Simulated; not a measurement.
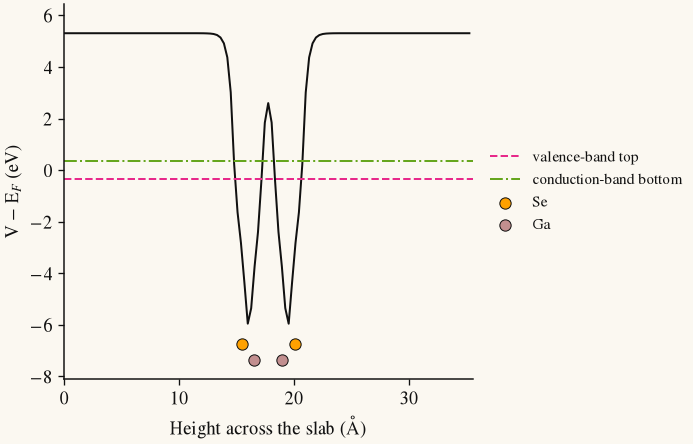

Plane-averaged electrostatic potential energy of an electron across the slab; circles at the bottom mark the heights of the atoms (positions after relaxation).

Calculation on GaSe (slab), 4 atoms in the cell, biaxial strain +0.070, atoms relaxed; a = 4.03 Å, b = 4.03 Å, c = 35.59 Å, α = 90.00°, β = 90.00°, γ = 120.00°.

Method: DFT PBE+D3(BJ), scalar-relativistic, plane waves, PAW, no spin polarisation, 9×9×1 k mesh, 420 eV cutoff, Gaussian smearing of 0.02 eV.

Q: What are the ionisation potential and the electron affinity of the slab?

A: From the vacuum level at the right face the ionisation potential is 5.65 eV and the electron affinity 4.95 eV; the left face gives the same. The slab's gap, their difference before rounding, is 0.70 eV. The two vacuum levels agree, so the slab has no net dipole along its normal.

Q: How thick are slab and vacuum?

A: The outermost atoms are 4.6 Å apart, which leaves 31.0 Å of vacuum in a cell 35.6 Å high.

Time and hardware: the PBE+D3(BJ) relaxation behind this (4 atoms in its input) took 59 s of wall time on 2 threads (processor not recorded). The command was `dft run input.yaml --threads 2 --pin off --max-ram 6144MiB --backend cpu --events-out ev --progress --plain --runs-dir out`. The program was a development build.
